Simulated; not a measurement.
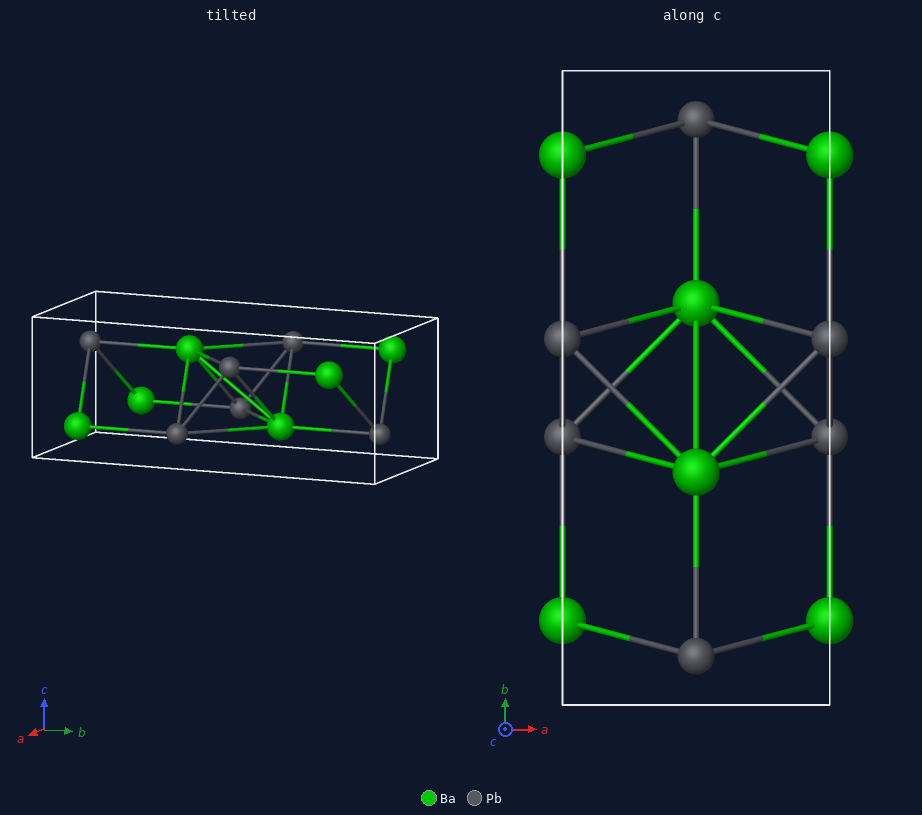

The image is a ball-and-stick drawing of a crystal, viewed slightly off an axis and along the c axis. The wireframe shows the conventional unit cell.

Unit-cell dimensions: a = 5.710 Å, b = 13.552 Å, c = 5.187 Å, α = 90.00°, β = 90.00°, γ = 90.00°.

> Read off the composition.

BaPb. The cell holds 4 Ba, 4 Pb, counting shared atoms by their share.

> Identify the Bravais lattice.

Base-centred orthorhombic.

> Name the space group.

Cmcm (No. 63), with Ba on 4c and Pb on 4c.

Provenance: a structure listed in the Materials Project. Earlier steps of the study may have refined or changed the cell and positions. The program was used for an electronic-structure calculation on it.

At this level of theory the cell isn't at rest (stretched, at -4 GPa and force components up to 0.9 eV/Å), so its distances can differ from those at equilibrium, the more so the softer the solid.

The PBEsol single point behind this (4 atoms in its input) took 6.5 s of wall time on one thread (processor not recorded). The command was `dft run input.yaml --threads 1 --pin off --max-ram 1331MiB --backend cpu --events-out ev --progress --plain --runs-dir out`. The program was a development build.
